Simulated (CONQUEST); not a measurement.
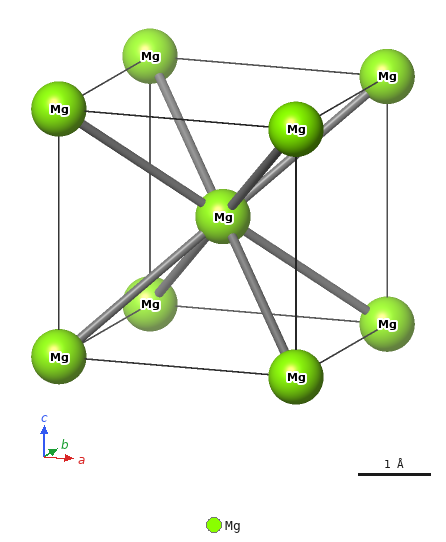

Figure 1. The input geometry (ball-and-stick view of the cell of the calculation, seen slightly off an axis).

Mg: band-structure run

System: Mg (2 atoms in the cell).
Method: Kohn-Sham DFT of a periodic cell, LDA-PZ, PseudoDojo NC LDA, no spin polarisation (CONQUEST 1.3).

The structure derives from a Materials Project entry.

### Input file
```
IO.Title Mg
IO.Coordinates coords.dat
IO.FractionalAtomicCoords T
IO.Iprint 2
IO.Iprint_init 1
General.NumberOfSpecies 1
General.PseudopotentialType hamann
General.FunctionalType 1
General.DifferentFunctional T
AtomMove.TypeOfRun static
AtomMove.FullStress T
Grid.GridCutoff 30
DM.SolutionMethod diagon
Diag.MPMesh F
Diag.kT 0.00183747
minE.SCTolerance 1e-3
SC.MaxIters 100
SC.WaveDependentMetric T
minE.SelfConsistent F
General.LoadRho T
Diag.KspaceLines T
Diag.NumKptLines 6
Diag.NumKpts 6
IO.writeDOS T
%block ChemicalSpeciesLabel
1 24.310 Mg
%endblock
%block Diag.KpointLines
0.000000 0.000000 0.000000
0.000000 0.500000 0.000000
0.000000 0.500000 0.000000
0.500000 0.500000 0.000000
0.500000 0.500000 0.000000
0.000000 0.000000 0.000000
0.000000 0.000000 0.000000
0.500000 0.500000 0.500000
0.500000 0.500000 0.500000
0.000000 0.500000 0.000000
0.500000 0.500000 0.000000
0.500000 0.500000 0.500000
%endblock
```

Launched with:
```bash
Conquest (self-consistent run, then this one in the same folder)
```

### What the program printed
```
Simulation cell dimensions:     6.7001 a0 x     6.7001 a0 x     6.7001 a0

      Atomic coordinates (a0)
         Atom         X         Y         Z  Species
            1    0.0000    0.0000    0.0000        1
            2    3.3500    3.3500    3.3500        1
    Using
        This calculation includes non-local pseudopotentials,
         with a maximum core radius of      9.03060065

    Job title: Mg
    Job to be run: static calculation

    Ground state search:
      Support functions represented with PAO basis
      1:1 PAO to SF mapping
      Non-spin-polarised electrons
      Solving for the K matrix using diagonalisation
      Using Fermi-Dirac smearing

    Integration grid size:     20 x   20 x   20

    Integration grid spacing:  0.335 a0 x 0.335 a0 x 0.335 a0

    Number of species:  1
    --------------------------------------------------------
    |   #  mass (au)  Charge (e)  SF Rad (a0)  NSF  Label  |
    --------------------------------------------------------
    |   1     24.310      10.000        9.380    6  Mg     |
    --------------------------------------------------------

    The functional used will be LDA PZ81

           radial cut-off to be used is taken to be max PAO cut-off radius for this species:    9.030601

           greatest ang. mom. for making density from PAOs:  1
    Minimum blocs/proc is      125. Maximum blocs/proc is      125
    set_atom_dens: In set_atomic_density, electrons :      20.000000000000
 matrix_size & matrix_size_padH =           12          12

    Screened ion int: energy:     -90.058683942227 Ha

          Harris-Foulkes Energy            :      -118.314203775931787 Ha
          GroundState Energy (E-(1/2)TS)   :      -118.314312880524270 Ha
          Free Energy (E-TS)               :      -118.314421985116752 Ha
          DFT Total Energy                 :      -118.346187468736019 Ha
          Total number of electrons        :        20.000017815444160
      | Number of electrons      =        20.000018
      |* band energy as 2Tr[K.H] =       -33.108022176113558 Ha
      |  screened ion-ion energy =       -90.058683942227404 Ha
      |  Ha correction           =        -0.000103325367949 Ha
      |  XC correction           =         4.852605667777135 Ha
      | GS Energy as E-(1/2)TS   =      -118.314312880524270 Ha
      | Free Energy as E-TS      =      -118.314421985116752 Ha
      |* Harris-Foulkes energy   =      -118.314203775931787 Ha
      |* DFT total energy        =      -118.346187468736019 Ha
      |  estimated accuracy      =         0.031983692804232 Ha
    get_E_and_F: Change in energy during last step of electronic optimisation:  0.00000E+00

    BIBLIOGRAPHY: Please consider citing the following references in the conquest.bib file

    CONQUEST:         Bowler2002pt, Miyazaki2004, Nakata2020
    Basis:            Bowler2019
    DM:               Bowler:2006xr
    Pseudopotentials: Hamann2013, Bowler2019
    XC functional:    Perdew1981

    Warnings written to file Conquest_warnings; please check
```

### File coords.dat
```
    6.7000787637     0.0000000000     0.0000000000
    0.0000000000     6.7000787637     0.0000000000
    0.0000000000     0.0000000000     6.7000787637
2
  0.0000000000   0.0000000000   0.0000000000 1 T T T
  0.5000000000   0.5000000000   0.5000000000 1 T T T
```

### Key numbers

| quantity | value |
| --- | --- |
| outcome | converged |
| space group (tolerance 0.01 Å) | Im-3m (229) |
| electrons treated | 20 |
| Fermi energy of the self-consistent step | 1.859 eV |
| gap on the band path | 0.00 eV |
| hardware | 1 thread of Intel Xeon @ 2.50GHz (Skylake/Cascade Lake), 192 GiB of memory available, shared host |
| wall time | 1.7 s |
| peak memory | 0.09 GiB |

### Remarks

Settings noted for this run: SC.WaveDependentMetric set to T; Diag.GammaCentred set to F; minE.SCTolerance set to 1e-3. The settings depart from the standard set-up of this series, which can bear on the numbers. Further notes kept with the run: read_and_write: Functional in input file differs to pseudopotential but proceeding: 1 -1012. Points of doubt noted for this run: small atomic basis.
